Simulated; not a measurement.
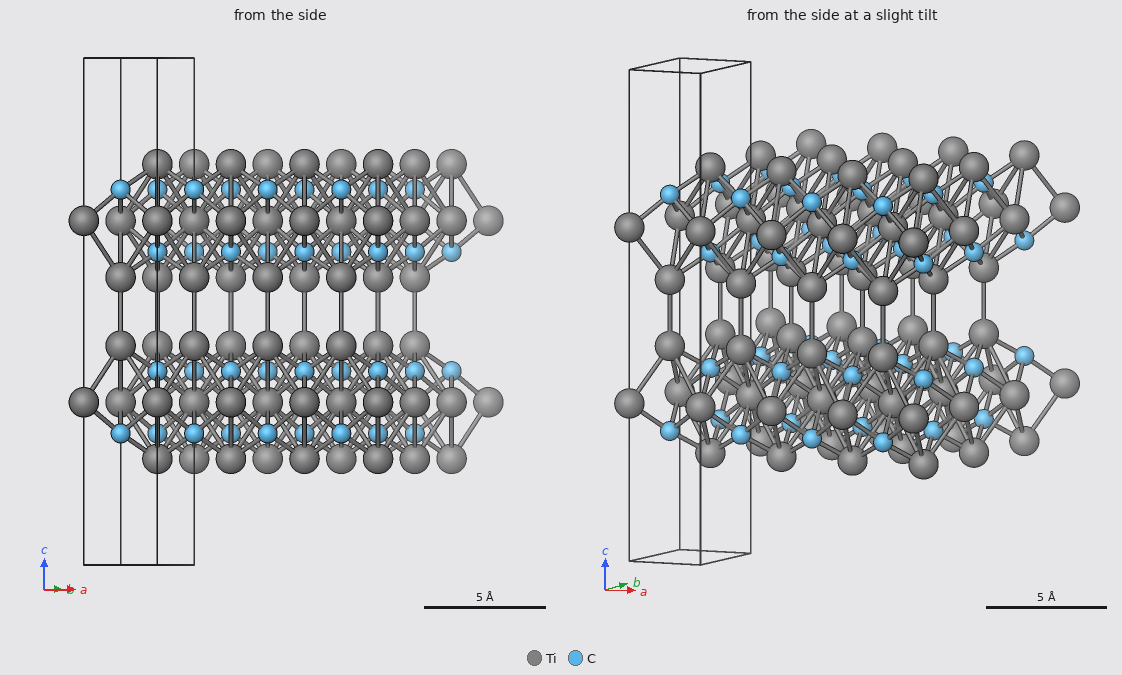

A ball-and-stick picture of a periodic slab, seen from the side and from the side at a slight tilt. The surface normal points up in side views; the box is the simulation cell. 4×3 cells are drawn in the plane, with atoms at the edges repeated.

The cell holds 6 Ti, 4 C.

Q: Which elements lie outermost on each side?

A: The top face ends in Ti, the bottom face in Ti. The two faces are alike.

Q: What is the thickness of the slab?

A: About 12 Å from the lowest to the highest atom, with about 9 Å of vacuum to the next image.

Q: How are the atomic planes stacked?

A: Ten planes: Ti / C / Ti / C / Ti / Ti / C / Ti / C / Ti.

The cell started as a structure listed in the Materials Project. The crystal was then opened or pressed together across a cut. It was run through an electronic-structure code as a DFT input.

Run time: the r2SCAN single point behind this (10 atoms in its input) needed 93 s of wall time on 2 threads of Intel Xeon at 2.5 GHz (Skylake/Cascade Lake), with a peak memory of 0.98 GiB. The host was shared, so the time is rough. The program was a development build.
